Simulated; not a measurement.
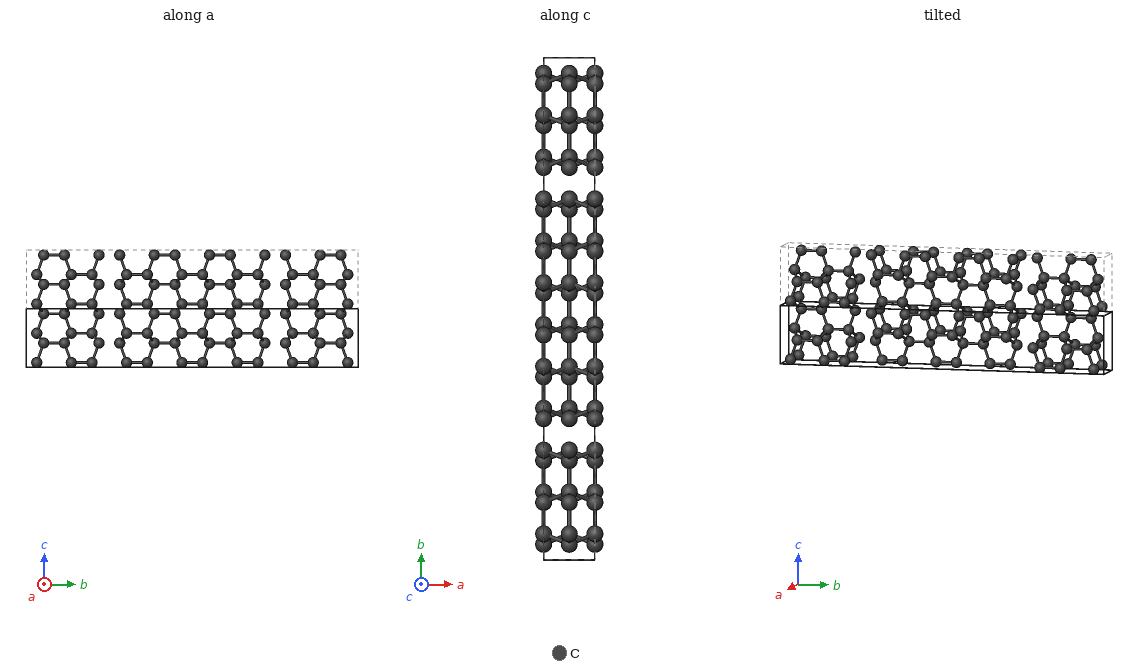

Drawn in the ball-and-stick manner and seen along the a axis, along the c axis and slightly off an axis. The structure is repeated 1×1×2 times; solid lines mark one conventional unit cell.

State composition, symmetry and coordination.

- The element is carbon.
- Space group: Fmm2 (No. 42). Lattice: face-centred orthorhombic.
- The cell holds 48 atoms.
- Coordination numbers (contacts within bonding distance): C 3 to 4 (mean 3.8).
- The contacts within bonding distance build C layers parallel to (010).

Its origin is an entry, possibly a prediction, of the Crystallography Open Database. The cell was then strained or its atoms displaced on purpose. A calculation with the program used it as input.

At this level of theory the run's own cell isn't at rest (compressed, at 6 GPa and force components up to 2.9 eV/Å), so its distances can differ from those at equilibrium, the more so the softer the solid.

The PBE single point behind this (12 atoms in its input) took 4.7 s (wall time) on 2 threads of Arm Neoverse V2, with a peak memory of 0.36 GiB. The host was shared with other jobs. The program was a development build.
